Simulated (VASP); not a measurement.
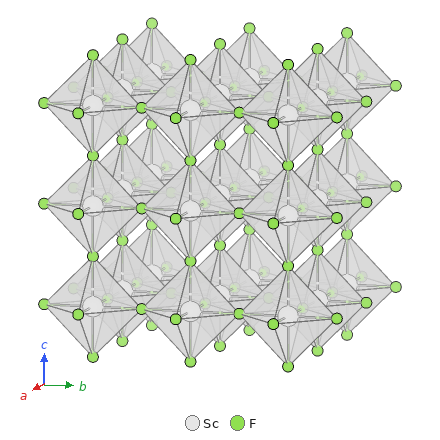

Polyhedra are drawn about Sc (bonds: F–Sc below 2.3 Å); other atoms are plain spheres.

The compound is ScF₃ (space group Pm-3m, No. 221), taken as coordinates from a relaxation with VASP, VASP Kohn-Sham DFT of a periodic cell, RPBE with D4, VASP PAW PBE potentials, recommended.

Sharing among the drawn polyhedra:

```tsv
site	polyhedron	corner-sharing neighbours	edge-sharing	face-sharing	bond (Å)
Sc	ScF6 octahedron	6	0	0	2.04
```

They form a three-dimensional framework of corner-sharing octahedra.

Timing: the RPBE+D4 cell relaxation behind this (4 atoms in its input) took 46 s (wall time) on one MPI rank of Intel Xeon Platinum 8488C (Sapphire Rapids). Command: `mpirun -np 1 vasp_std > vasp.out`. The host was shared with other jobs.
